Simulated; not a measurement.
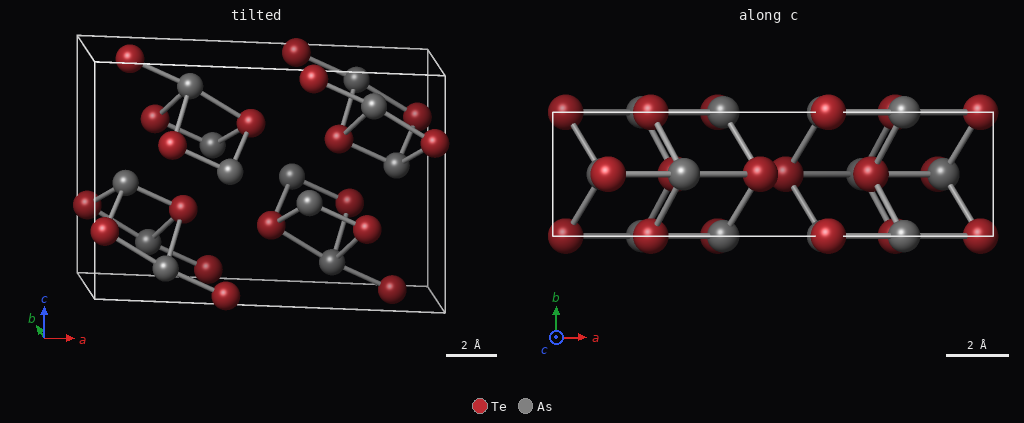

Shown here is a ball-and-stick view of the crystal, taken slightly off an axis and along the c axis. The conventional unit cell is drawn as a box.

Lattice: a = 14.357 Å, b = 4.020 Å, c = 9.899 Å, α = 90.00°, β = 95.11°, γ = 90.00°.

Q: Read off the composition.

A: Te$_{3}$As$_{2}$. The cell holds 12 Te, 8 As, counting shared atoms by their share.

Q: State the lattice type.

A: Base-centred monoclinic.

Q: Identify the space group.

A: C2/m (No. 12), with Te on 4i, Te on 4i, Te on 4i, As on 4i and As on 4i.

It derives from a structure as deposited in the Crystallography Open Database. Earlier steps of the study, as a rule a relaxation of our own, may have changed the cell and positions, so they can lie some per cent off the listed ones. The program was used for an electronic-structure calculation on it.

Cost: a run of the r2SCAN single point behind this (10 atoms in its input) took 47 s (wall time) on 2 threads of Arm Neoverse V1, with a peak memory of 2 GiB. The host was shared, so the time is rough. The program was a development build.
